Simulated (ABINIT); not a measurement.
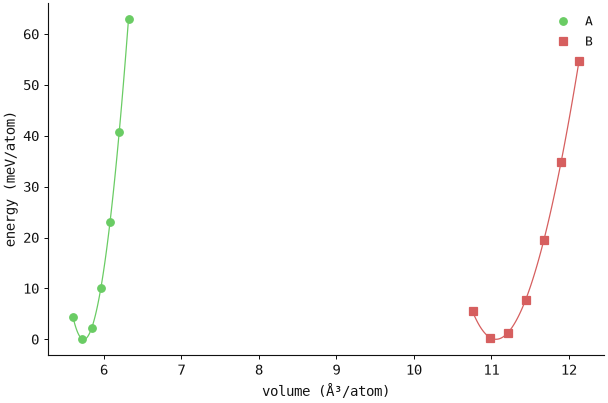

The figure compares two calculations of the energy against volume, each curve from its own zero. The first is for BN, space group F-43m (No. 216).

The cell holds 2 atoms.

Calculation (ABINIT 10.8.3): plane-wave DFT, no spin polarisation; energies at scaled volumes of the given cell, shape and fractions fixed, counted from the fit's minimum, third-order Birch-Murnaghan fit. Level: LDA.

| setting | value |
| --- | --- |
| k mesh | 13×13×13 |
| occupations | Fermi–Dirac |
| smearing width | 0.05 eV |
| potentials | JTH PAW LDA v2.0 |
| wave cutoff | 680.3 eV |
| program settings | ecut fine grid 1278.94 eV |

In the second, B is replaced by Ga on all its sites, which gives GaN in the same structure. The second calculation uses wave cutoff 544.2277 eV.

> Which of A and B is the second calculation, and what did the change do?

B. The equilibrium volume rises from 5.74 to 11.06 Å³/atom (+93 %) and the bulk modulus falls from 404 to 201 GPa (−50 %).

For both, limits of the calculation: pressures at fixed basis lie under the slope of the energies; the cutoff is too low for a sound stress, which is left out.

V0 and the bulk modulus come from third-order Birch–Murnaghan fits.

Run times: of two timed runs behind this (LDA equation of state; inputs of 2 atoms), the shorter needed 30 s of wall time and the longer 71 s, on one thread of AMD EPYC 9R45 (Zen 5) or Arm Neoverse V2. Launch command: `abinit run.abi > log 2>&1`. The hosts were shared, so the times are rough.
